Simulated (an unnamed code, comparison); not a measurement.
System: MoTe₂ (1T' monoclinic), space group P2_1/m (No. 11).

Calculation (unnamed code): density functional and related methods for the ideal system with static nuclei, beside a published experiment.

method PBE+D3(BJ); wave cutoff 420 eV; k mesh 6x10x4.

The measurement: X-ray diffraction; bulk crystal.

Describe the result: the comparison of calculated and measured values of the lattice constant. The cases: a; b; c.

The mean deviation, computed less measured, is −0.18 Å and the mean absolute deviation 0.19 Å. The largest miss is that of c: 13.29 computed against 13.84 Å measured. The values, computed (measured): a 6.35 (6.34); b 3.46 (3.47); c 13.29 (13.84).

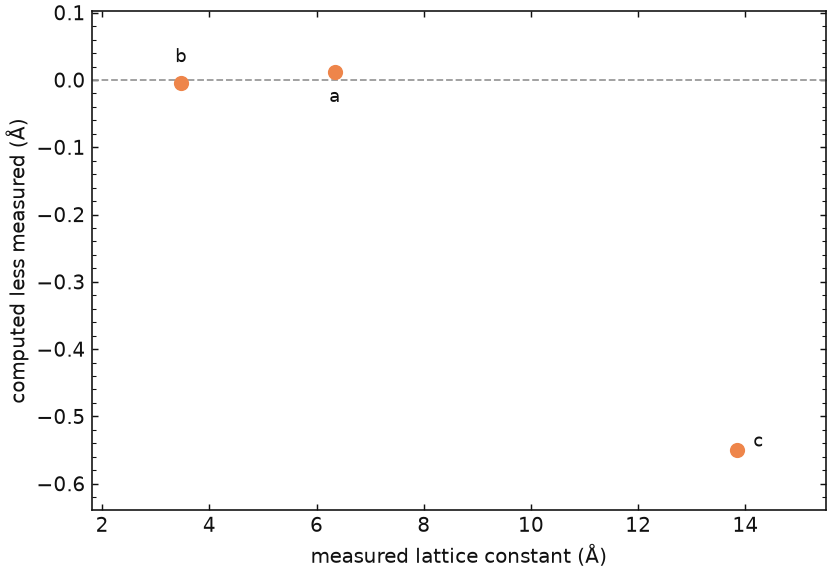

The deviations are plotted against the measured values.

Notes kept with the whole set of runs made for this paper; some concern runs or levels that aren't shown here:
- Cells, moduli and phonons were computed without spin-orbit coupling.
- The levels differ in their occupations: smearing of 0.1 eV for LDA, PBE, PBEsol, r2SCAN; smearing of 0.15 eV for PBE+D3(BJ).

Run times: 7 of the runs behind this (unnamed code; inputs of 12 atoms) needed 12 s to 9.5 min of wall time each (median 2 min), on 8 threads of various AMD EPYC, Arm Neoverse and Intel Xeon processors. For example: r2SCAN single point, 12 s; PBE cell relaxation, 6.7 min. This isn't a like-for-like benchmark. The hosts were shared, and the unnamed code was a development build.
